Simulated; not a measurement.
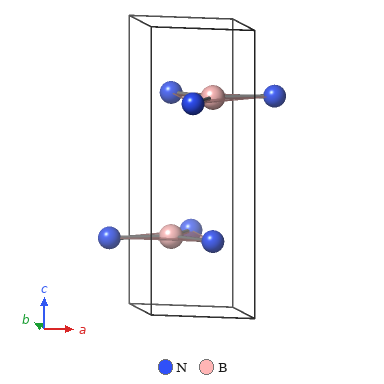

System: BN, space group P6_3/mmc (No. 194). The picture shows the conventional cell.

Starting cell:
```cif
data_structure
_symmetry_space_group_name_H-M 'P 1'
_symmetry_Int_Tables_number 1
_cell_length_a 2.4982
_cell_length_b 2.4982
_cell_length_c 6.6357
_cell_angle_alpha 90.000
_cell_angle_beta 90.000
_cell_angle_gamma 120.000
_cell_volume 35.87
loop_
_atom_site_label
_atom_site_type_symbol
_atom_site_fract_x
_atom_site_fract_y
_atom_site_fract_z
_atom_site_occupancy
N1 N 0.66667 0.33333 0.25000 1
N2 N 0.33333 0.66667 0.75000 1
B1 B 0.66667 0.33333 0.75000 1
B2 B 0.33333 0.66667 0.25000 1
```

Computed with an electronic-structure code: plane-wave DFT, no spin polarisation; energies at scaled volumes of the given cell, shape and fractions fixed, counted from the fit's minimum, third-order Birch-Murnaghan fit. Level: r2SCAN with D4.

k mesh 12×12×4; occupations Fermi–Dirac; smearing width 0.05 eV; potentials built-in PAW; wave cutoff 500 eV; density cutoff 2000 eV.

Describe the result: the energy and pressure against volume. The volume takes the values 8.4286, 8.6079, 8.7872, 8.9666, 9.1459, 9.3252, 9.5046 Å³/atom.

A third-order Birch–Murnaghan fit gives V0 = 8.97 Å³/atom, B0 = 252 GPa and B′ = 3.5. The energy is 28.22 meV/atom at volume 8.4286 Å³/atom and 22.87 meV/atom at 9.5046 Å³/atom; the lowest computed point is at volume 8.9666 Å³/atom (0.00 meV/atom). The pressure falls from 17.49 GPa at volume 8.4286 Å³/atom to −13.14 GPa at 9.5046 Å³/atom, and changes sign near 8.97 Å³/atom.

| volume (Å³/atom) | energy (meV/atom) | pressure (GPa) |
| --- | --- | --- |
| 8.4286 | 28.22 | 17.49 |
| 8.6079 | 12.25 | 11.16 |
| 8.7872 | 3.03 | 5.39 |
| 8.9666 | 0.00 | 0.11 |
| 9.1459 | 2.61 | −4.71 |
| 9.3252 | 10.39 | −9.11 |
| 9.5046 | 22.87 | −13.14 |

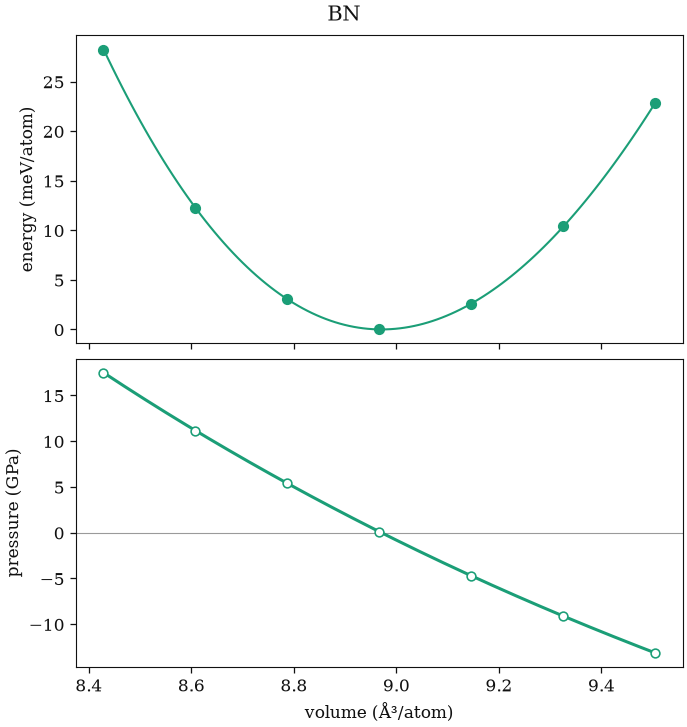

Note: the atomic fractions, and in a volume scan the shape, are frozen while scaling, which makes layered, chain and framework solids too stiff.

The r2SCAN+D4 equation of state behind this (4 atoms in its input) needed 17 s of wall time on 2 threads of Arm Neoverse V2. The host was shared, and the program was a development build.
